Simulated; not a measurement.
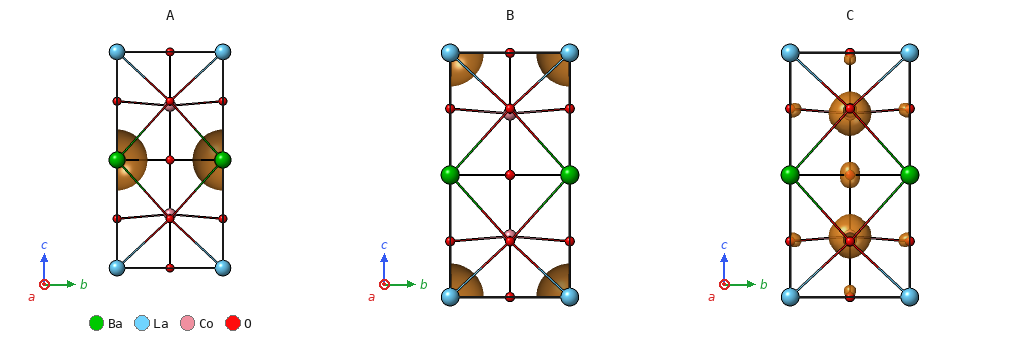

BaLaCo$_{2}$O$_{6}$: densities of the states in three energy windows, as isosurfaces (each at a level of its own) in the conventional cell.

Space group P4/mmm; the calculation finds a residual pressure of about −10 GPa at this fixed cell; spin-polarised. It comes out metallic at this level (no Hubbard term), which in such compounds can be an artefact. Net moment 4.2 μB in the 10-atom cell of the calculation; not all magnetic orders were tried. The cell comes from a database of computed structures, not from a measurement.

These are results of DFT PBEsol, scalar-relativistic, plane waves, PAW, not measurements.

In a PAW calculation such maps are meaningful between the atoms, not at the nuclei.

Match the panels to the energy ranges (zero at the Fermi level): −14.8 to −13.8 eV, −11.4 to −10.3 eV and 0.0 to +1.2 eV.

Answer. Panel A: −11.4 to −10.3 eV, a separate group of bands, mainly Ba 5p (90 %).
Panel B: −14.8 to −13.8 eV, a separate group of bands (semicore or deep states), mainly La 5p (85 %) and O 2s (10 %).
Panel C: 0.0 to +1.2 eV, the empty states just over the Fermi level, mainly Co 3d (65 %) and O 2p (30 %).
The characters are Löwdin shares on a minimal set of atomic orbitals.

Run time: 89 s on 2 threads of Arm Neoverse N1, with other jobs on the host, peak memory 1.4 GiB.
